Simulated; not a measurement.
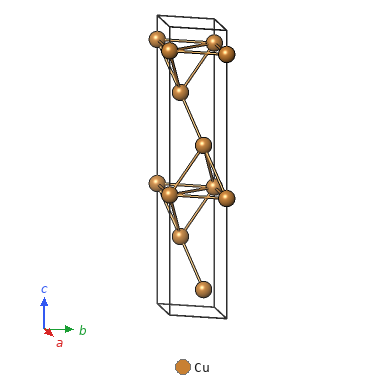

System: Cu, space group Fm-3m (No. 225). The picture shows the cell.

Structure:
```yaml
crystal:
  lattice:
    - [1.81487, -1.81487, 0.00000]
    - [1.81487, 0.00000, -1.81487]
    - [7.25950, 7.25950, 7.25950]
  atoms:
    - { symbol: Cu, position: [0.66667, 0.66667, 0.08332] }
    - { symbol: Cu, position: [0.00000, 0.00000, 0.91665] }
    - { symbol: Cu, position: [0.33333, 0.33333, 0.24998] }
    - { symbol: Cu, position: [0.66667, 0.66667, 0.58332] }
    - { symbol: Cu, position: [0.00000, 0.00000, 0.41665] }
    - { symbol: Cu, position: [0.33333, 0.33333, 0.74998] }
```

How it was computed, with an electronic-structure code: rigid slide of a crystal across a plane by tilting cell vector c, one fault a cell, unrelaxed, by plane-wave density functional theory with PAW datasets, free energies less that of the undisturbed cell; scalar-relativistic. Level: PBE, no spin polarisation.

- wave cutoff: 420 eV
- k mesh: 26×26×5
- occupations: Gaussian
- smearing width: 0.15 eV
- k shift: (0, 0, 0) (mesh steps)
- start: relaxed
- height of the cut: 0 (fraction of cell vector c)
- slip vector: (1, 0) (multiples of cell vectors a and b)

The points at slip 0.6 and 0.8 follow from computed ones by symmetry.

Describe the result: the fault energy and shear traction against slip. The slip takes the values 0.0, 0.1, 0.2, 0.3, 0.4, 0.5, 0.6, 0.8.

The highest fault energy among the points, the barrier to rigid slip along this vector, is 762 mJ/m² at slip 0.5; no local minimum, hence no metastable fault, shows among the points. The shear traction goes from 0.00 GPa at slip 0.0 to −8.65 GPa at 0.8, not monotonically, with a high of 9.06 GPa at 0.3.

| slip (fraction of the slip vector) | fault energy (mJ/m²) | shear traction (GPa) |
| --- | --- | --- |
| 0.0 | 0.0 | 0.00 |
| 0.1 | 67.7 | 5.14 |
| 0.2 | 249.9 | 8.65 |
| 0.3 | 484.9 | 9.06 |
| 0.4 | 683.5 | 5.84 |
| 0.5 | 761.5 | −0.01 |
| 0.6 | 683.5 | −5.84 |
| 0.8 | 249.9 | −8.65 |

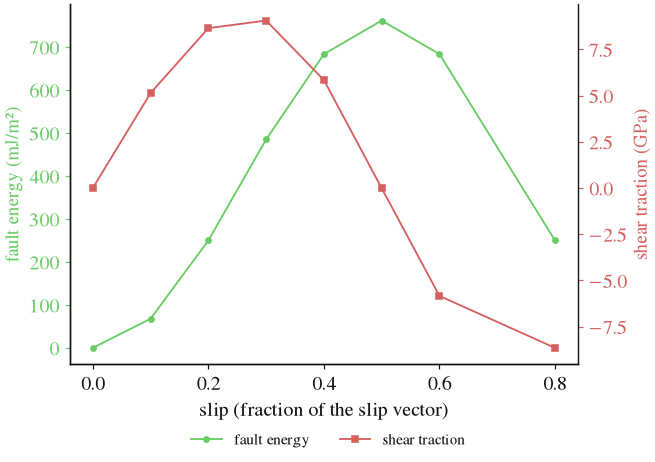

Run times: 6 of the runs behind this (PBE single point; inputs of 6 atoms) took 56 s to 4.2 min of wall time each (median 3.8 min), on 2 threads of Arm Neoverse V1. Launch command: `dft run input.yaml --threads 2 --pin off --max-ram 5120MiB --backend cpu --events-out ev --progress --plain --runs-dir out`. The hosts were shared, and the program was a development build.
